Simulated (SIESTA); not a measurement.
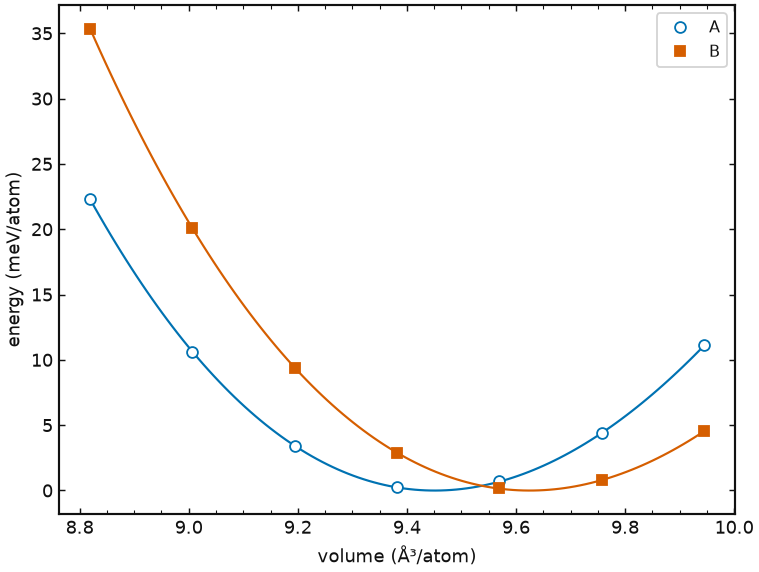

The figure compares two calculations of the energy against volume, each curve from its own zero. The first is for MgO₂, space group Pa-3 (No. 205).

The cell holds 12 atoms.

Calculation (SIESTA 5.4.2): DFT in numerical atomic orbitals with pseudopotentials, no spin polarisation; energies at scaled volumes of the given cell, shape and fractions fixed, counted from the fit's minimum, third-order Birch-Murnaghan fit. Level: PBEsol.

- k mesh: 4×4×4
- occupations: Fermi–Dirac
- smearing width: 0.05 eV
- potentials: PseudoDojo 0.4 standard, converted to PSML, two zetas on semicore shells
- program settings: basis DZP, mesh cutoff 800 Ry

In the second, the level changes from PBEsol to PBEsol with D3(BJ). The second calculation uses k mesh 6×6×6.

Which of A and B is the second calculation, and what did the change do?

A. The equilibrium volume falls from 9.62 to 9.45 Å³/atom (−1.8 %) and the bulk modulus rises from 145 to 150 GPa (+3.4 %).

For both, limits of the calculation: mulliken charges mean little with such far-reaching orbitals; the atomic fractions, and in a volume scan the shape, are frozen while scaling, which makes layered, chain and framework solids too stiff.

V0 and the bulk modulus come from third-order Birch–Murnaghan fits.

Wall-clock times with 12 atoms in the input: PBEsol single point (7 runs), 1.9 to 2.3 min each; PBEsol+D3(BJ) single point (7 runs), 2.6 to 3.2 min each; PBEsol equation of state, 15 min; PBEsol+D3(BJ) equation of state, 20 min. They ran on one thread of AMD EPYC 7R43 (Zen 3) or Arm Neoverse V1. The times give a sense of scale, and aren't a controlled comparison. The hosts were shared with other jobs, which can slow a run.
